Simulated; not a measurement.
System: ZrPt, space group Pm-3m (No. 221).

The given structure:
```cif
data_structure
_symmetry_space_group_name_H-M 'P 1'
_symmetry_Int_Tables_number 1
_cell_length_a 3.3416
_cell_length_b 3.3416
_cell_length_c 3.3416
_cell_angle_alpha 90.000
_cell_angle_beta 90.000
_cell_angle_gamma 90.000
_cell_volume 37.31
loop_
_atom_site_label
_atom_site_type_symbol
_atom_site_fract_x
_atom_site_fract_y
_atom_site_fract_z
_atom_site_occupancy
Zr1 Zr 0.50000 0.50000 0.50000 1
Pt1 Pt 0.00000 0.00000 0.00000 1
```

One of the inputs:
```
crystal:
  lattice:
    - [3.2949324851, 0.0, 0.0]
    - [0.0, 3.2949324851, 0.0]
    - [0.0, 0.0, 3.2949324851]
  atoms:
    - { symbol: Zr, position: [0.5, 0.5, 0.5] }
    - { symbol: Pt, position: [0.0, 0.0, 0.0] }
basis:
  ecutwfc: 500
kpoints:
  mp_grid: { grid: [12, 12, 12] }
hamiltonian:
  xc: r2scan
scf:
  occupations: { method: gaussian, width: 0.1 }
output:
  forces: true
  stress: true
  eigenvalues: true
relax:
  adjacent_minimum: "off"
  f_tol: 0.008
  max_steps: 50
  cell: { stress_tol: 0.08, p_target: 8.0 }
```

How it was computed, with an electronic-structure code: volume, enthalpy and cell of a crystal along a series of hydrostatic pressures at zero temperature, keeping its symmetry; changes are against the given cell; the k mesh follows the cell and the gap; plane waves with PAW datasets, Γ-centred k mesh; energies extrapolated to zero smearing. Level: r2SCAN, no spin polarisation.

- wave cutoff: 500 eV
- occupations: Gaussian
- k mesh at zero pressure: 12×12×12
- smearing width at zero pressure: 0.1 eV

The change of b equals the change of a; the change of c equals the change of a.

What does the calculation give for the volume change, change of a and enthalpy change against applied pressure? The applied pressure takes the values −3, 0, 3, 8, 15, 30, 60 GPa.

The volume change falls from 1.75 % at applied pressure −3 GPa to −19.36 % at 60 GPa. The change of a falls from 0.58 % at applied pressure −3 GPa to −6.92 % at 60 GPa. The enthalpy change rises from −0.35 eV/atom at applied pressure −3 GPa to 6.20 eV/atom at 60 GPa. The solid is metallic at every point.

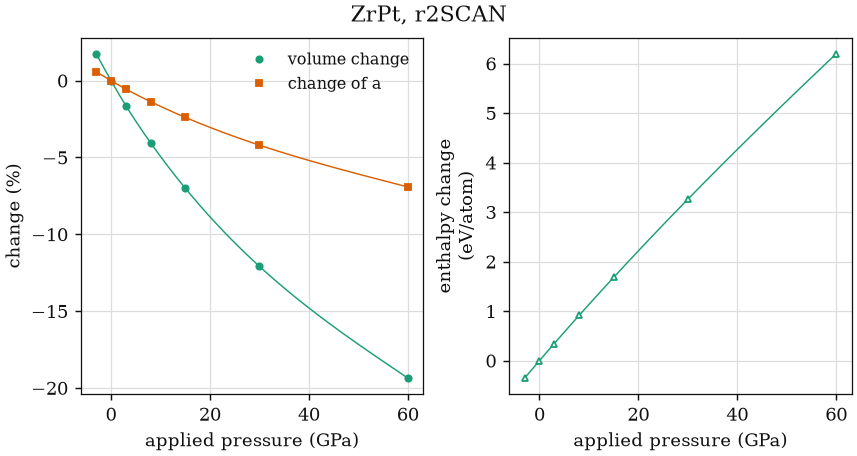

Timing: 7 timed runs behind this (inputs of 2 atoms) took 25 to 50 s of wall time each (median 34 s), on one thread (processor not recorded). Of these: r2SCAN cell relaxation, 39 s. The program was a development build.
